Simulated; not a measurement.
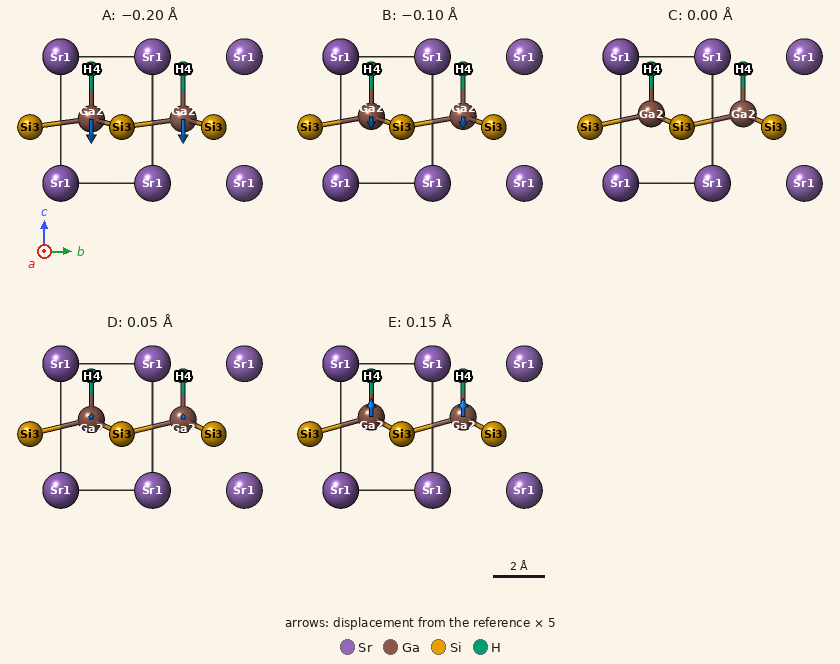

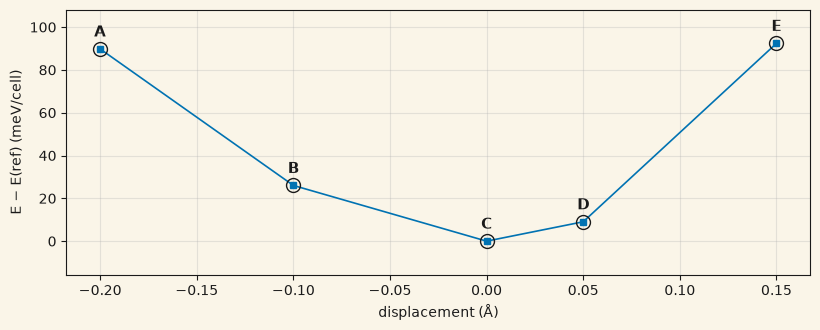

A crystal of SrGaSiH (P3m1): the whole Ga sublattice is shifted rigidly, towards the nearest copy of atom 4 (H) at 1.769 Å, all else fixed. The lettered frames are marked on the plot. Style: ball-and-stick. Shown: the cell of the calculation, repeated 2 × 2 × 1 with one cell outlined, along the a axis. Blue arrows: displacements from the reference.

Theory: DFT PBE, scalar-relativistic, plane waves, PAW. Settings: plane-wave cutoff 420 eV; k-point mesh 9 × 9 × 8; occupations gaussian; smearing width 0.05 eV; no spin polarisation. Energies (free energies at the smearing named) are counted from the cell as listed in its source, which wasn't relaxed.

**Describe the profile.**

Of the computed points the lowest is at the displacement 0.00 Å, 0.0 meV/cell. The end points stand at 89.8 meV/cell (−0.20 Å) and 92.4 meV/cell (0.15 Å). A fit over the points gives a curvature at zero of about 6.6 eV/Å² per cell. At the highest point the shortest interatomic distance is 1.62 Å, against 1.77 Å in the reference. The distortion keeps the space group P3m1.

Cost: 5 of the runs behind this (PBE single point; inputs of 4 atoms) took 12 to 13 s of wall time each (median 13 s), on one thread (processor not recorded). The program was a development build.
